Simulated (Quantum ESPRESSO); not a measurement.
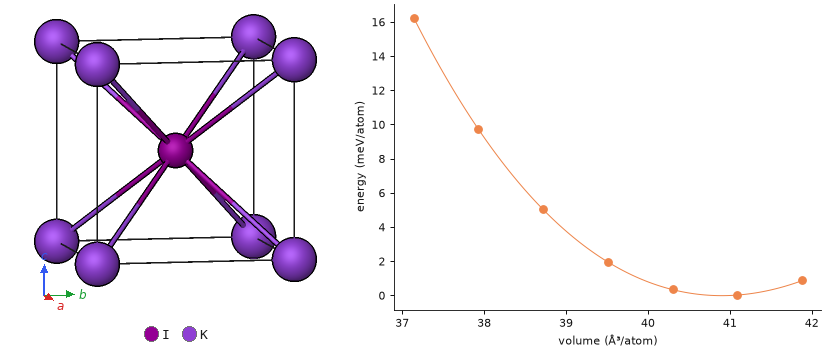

The figure shows the energy against volume for KI, space group Pm-3m (No. 221). The conventional cell is drawn beside the plot.

Starting cell:
```cif
data_structure
_symmetry_space_group_name_H-M 'P 1'
_symmetry_Int_Tables_number 1
_cell_length_a 4.2912
_cell_length_b 4.2912
_cell_length_c 4.2912
_cell_angle_alpha 90.000
_cell_angle_beta 90.000
_cell_angle_gamma 90.000
_cell_volume 79.02
loop_
_atom_site_label
_atom_site_type_symbol
_atom_site_fract_x
_atom_site_fract_y
_atom_site_fract_z
_atom_site_occupancy
I1 I 0.50000 0.50000 0.50000 1
K1 K 0.00000 0.00000 0.00000 1
```

Method: plane-wave DFT, no spin polarisation; energies at scaled volumes of the given cell, shape and fractions fixed, counted from the fit's minimum, third-order Birch-Murnaghan fit (Quantum ESPRESSO 7.5). Level: PBE.

k mesh 6×6×6; occupations Fermi–Dirac; smearing width 0.05 eV; potentials SSSP 1.3 efficiency PBE; wave cutoff 816.3 eV; density cutoff 6531 eV.

This calculation gives: equilibrium volume 40.90 Å³/atom and bulk modulus 12.5 GPa.

Now I is replaced by Cl on all its sites, which gives KCl in the same structure. The second calculation uses k mesh 7×7×7. How do these quantities change?

The equilibrium volume falls from 40.90 to 28.20 Å³/atom (−31 %) and the bulk modulus rises from 12.5 to 18.7 GPa (+50 %).

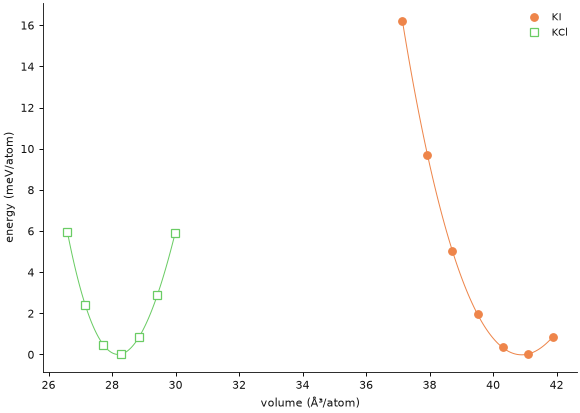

The two results together.

V0 and the bulk modulus come from third-order Birch–Murnaghan fits.

Timing: of two timed runs behind this (PBE equation of state; inputs of 2 atoms), the shorter took 2.5 min of wall time and the longer 2.8 min, on one thread of Arm Neoverse V2. Launch command: `OMP_NUM_THREADS=1 pw.x -in pw.in > pw.out`. The hosts were shared, so the times are rough.
